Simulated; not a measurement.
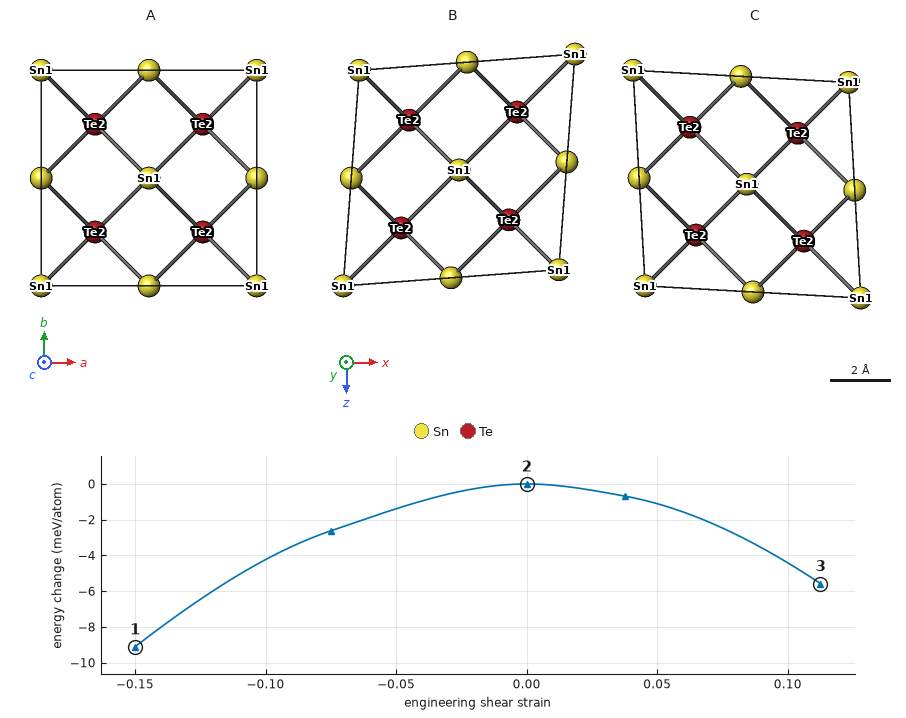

Energy scan for a crystal of SnTe (F-43m), in which the cell is strained in shear in the xz plane, with the atoms kept at their fractional coordinates. x, y and z are the Cartesian axes of the input. The frames are shuffled; the numbered points of the plot belong to them. The picture is a ball-and-stick view of the conventional cell (4 times the calculation's cell), seen along the c axis. Lengths and directions refer to the drawn axes.

These are results of an electronic-structure code, DFT r2SCAN, scalar-relativistic, plane waves, PAW, not measurements. (plane-wave cutoff 500 eV; k-point mesh 8 × 8 × 8; occupations gaussian; smearing width 0.03 eV; no spin polarisation). Energies (free energies at the smearing named) are counted from the cell as listed in its source, which wasn't relaxed.

Which frame belongs to which numbered point?

Answer. Point 1 is frame B (the strain −0.15, −9.1 meV/atom); 2 is frame A (the strain 0.00, 0.0 meV/atom); 3 is frame C (the strain 0.1125, −5.6 meV/atom). The lowest computed point lies at the strain −0.15 (−9.1 meV/atom). A local maximum lies at 0.00 (0.0 meV/atom). The energy is still falling at the end of the range, so the minimum along this coordinate lies there or beyond. The end points stand at −9.1 meV/atom (−0.15) and −5.6 meV/atom (0.1125). The distortion takes the space group from F-43m to Imm2. At the strain −0.15 the cell of the drawing goes a 7.222 → 7.243 Å, b 7.222 → 7.243 Å, γ 90.0° → 81.4°.

Cost: 5 of the runs behind this (r2SCAN single point; inputs of 2 atoms) took 8.1 to 30 s of wall time each (median 24 s), on one thread (processor not recorded). The program was a development build.
